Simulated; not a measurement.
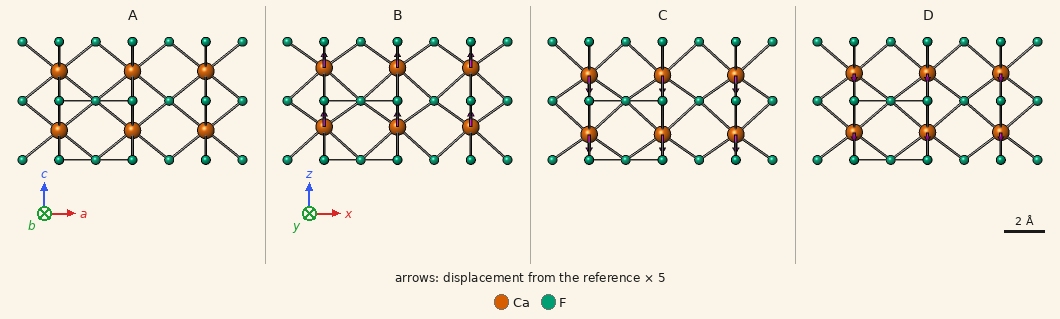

Energy scan for crystalline CaF2 (P4/mmm), in which the whole Ca sublattice is shifted rigidly, along Cartesian [0 0 1], all else fixed. A ball-and-stick model of the cell of the calculation, repeated 2 × 2 × 2 with one cell outlined, seen along the b axis. Purple arrows: displacements from the reference.

These are results of an electronic-structure code, DFT r2SCAN, scalar-relativistic, plane waves, PAW, not measurements. (plane-wave cutoff 500 eV; k-point mesh 6 × 6 × 8; occupations gaussian; smearing width 0.05 eV; no spin polarisation). Energies (free energies at the smearing named) are counted from the relaxed crystal.

**Order these geometries by energy, lowest first.**

Lowest first: A (the displacement 0.00 Å, 0.0 meV/cell), D (the displacement −0.10 Å, 20.4 meV/cell), B (the displacement 0.175 Å, 63.5 meV/cell), C (the displacement −0.20 Å, 83.6 meV/cell). Over the whole scan: of the computed points the lowest is at the displacement 0.00 Å, 0.0 meV/cell. The end points stand at 83.6 meV/cell (−0.20 Å) and 83.6 meV/cell (0.20 Å). A fit over the points gives a curvature at zero of about 4.1 eV/Å² per cell. The well is symmetric. At the highest point the shortest interatomic distance is 2.25 Å, against 2.37 Å in the reference. The distortion takes the space group from P4/mmm to P4mm.

Run times: 9 of the runs behind this (r2SCAN single point; inputs of 3 atoms) took 11 to 16 s of wall time each (median 12 s), on one thread of Intel Xeon at 2.5 GHz (Skylake/Cascade Lake). Launch command: `dft run input.yaml --threads 1 --pin off --max-ram 2560MiB --backend cpu --events-out ev --progress --plain --runs-dir out`. The hosts were shared, and the program was a development build.
